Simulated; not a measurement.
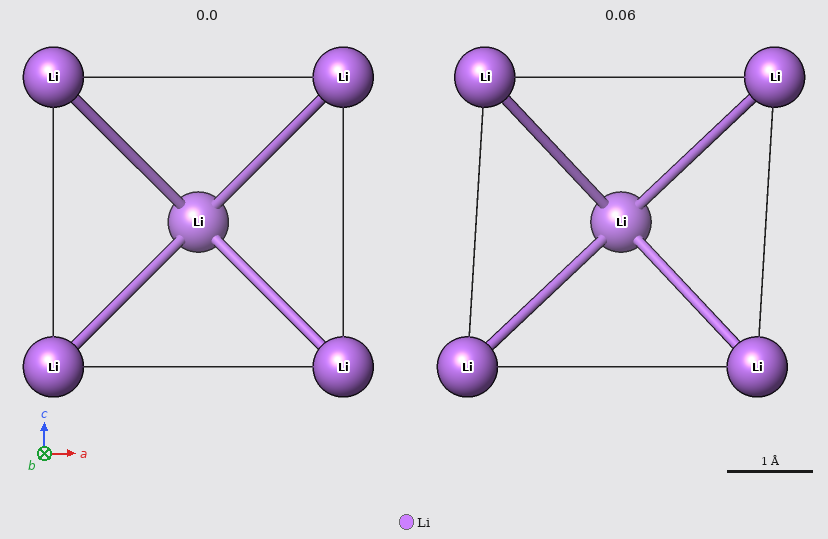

Solid Li (set up in Im-3m), under shear of c along a (cell held, atoms fixed by symmetry), with energies (extrapolated to zero smearing) counted from the relaxed crystal, which is the row at zero. The picture shows the first and the last member. The picture is a ball-and-stick view of the cell of the calculation, seen along the b axis.

Computed with an electronic-structure code: DFT PBEsol, scalar-relativistic, plane waves, PAW. Settings: plane-wave cutoff 420 eV; k-point mesh 16 × 16 × 16; occupations gaussian; smearing width 0.1 eV; no spin polarisation.

| strain | energy (meV/atom) | a (Å) | c (Å) |
| --- | --- | --- | --- |
| 0.0 | 0.00 | 3.431 | 3.431 |
| 0.01 | 0.06 | 3.431 | 3.432 |
| 0.02 | 0.25 | 3.431 | 3.432 |
| 0.03 | 0.57 | 3.431 | 3.433 |
| 0.04 | ? | ? | ? |
| 0.06 | 2.36 | 3.431 | 3.438 |

> Estimate the missing row from the others, and compare with the calculation.

A parabola through three neighbouring rows (0.02, 0.03, 0.06) gives, with Lagrange weights, (−0.5000)(0.25) + (1.3333)(0.57) + (0.1667)(2.36) = 1.03 meV/atom. The calculation gives 1.02 meV/atom (a = 3.431 Å, c = 3.434 Å). The estimate is 0.01 meV/atom too high. From the first member to the last: Li–Li 2.972 → 3.032 Å, Li–Li 2.972 → 2.913 Å.

The whole series:

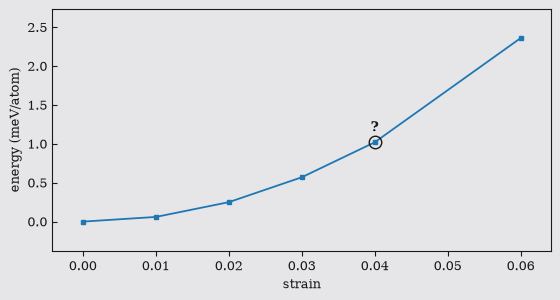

Whether another phase lies lower wasn't checked.

Run times: 6 of the runs behind this (PBEsol single point; inputs of 2 atoms) took 1.1 to 24 s of wall time each (median 18 s), on one thread of Arm Neoverse V1 or Intel Xeon 6975P-C (Granite Rapids). Launch command: `dft run input.yaml --threads 1 --pin off --max-ram 2560MiB --backend cpu --events-out ev --progress --plain --runs-dir out`. The hosts were shared, and the program was a development build.
